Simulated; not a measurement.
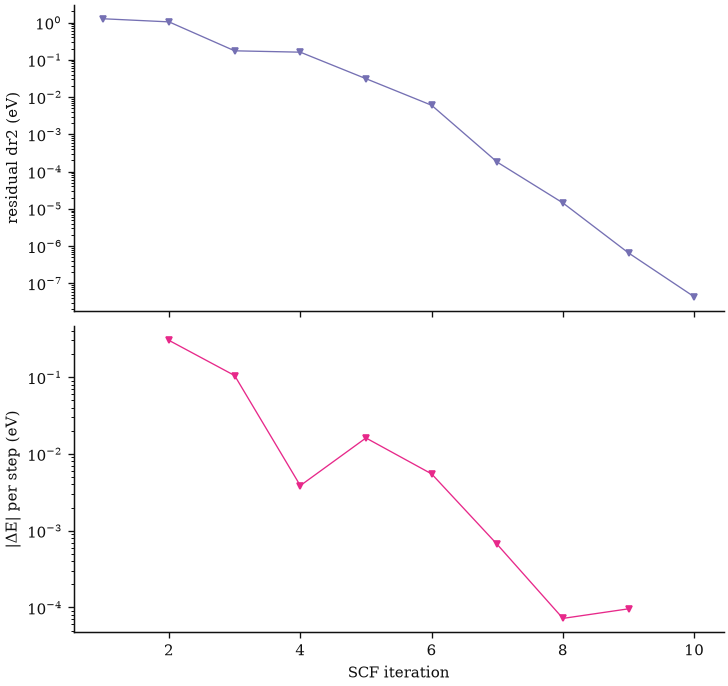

The plot shows the SCF iterations of a calculation: density residual dr2, step-to-step change of the Harris–Foulkes energy. Energy differences below 3 × 10⁻⁶ eV aren't drawn. The starting density is a sum of atomic densities corrected by a trained network.

PtSe$_{2}$ (3 atoms in the cell), run with an electronic-structure code.

```
crystal:
  lattice:
    - [3.7373003777, 0.0, 0.0]
    - [-1.8686501888, 3.2365970687, 0.0]
    - [0.0, 0.0, 4.6460077327]
  atoms:
    - { symbol: Pt, position: [0.0, 0.0, 0.0] }
    - { symbol: Se, position: [0.3333333333, 0.6666666667, 0.2718926336] }
    - { symbol: Se, position: [0.6666666667, 0.3333333333, 0.7281073664] }
basis:
  ecutwfc: 420
kpoints:
  mp_grid: { grid: [1, 1, 1] }
hamiltonian:
  xc: pbesol
scf:
  occupations: { method: fermi_dirac, width: 0.15 }
  max_iter: 100
output:
  forces: true
  eigenvalues: true
  stress: true
```

Launched with:
```bash
dft run input.yaml --threads 1 --pin off --max-ram 3072MiB --backend cpu --events-out ev --progress --plain --runs-dir out
```

How did this run end?

Answer. Converged, in 10 iterations. The residual falls at every step. From the first spectrum the program read the system as an insulator and chose the LDOS preconditioner.

What is the residual at the start and at the end?

Answer. It starts near 1 and ends near 4 × 10⁻⁸ eV.

Is anything amiss with this input?

Answer. The input holds a fault (one k-point for a small cell). The SCF closed all the same, which doesn't make the results meaningful for the real system.

The run behind this (3 atoms in its input) needed 0.48 s (wall time) on one thread of Intel Xeon 6975P-C (Granite Rapids), with a peak memory of 0.32 GiB. The host was shared, so the time is rough. The program was a development build.
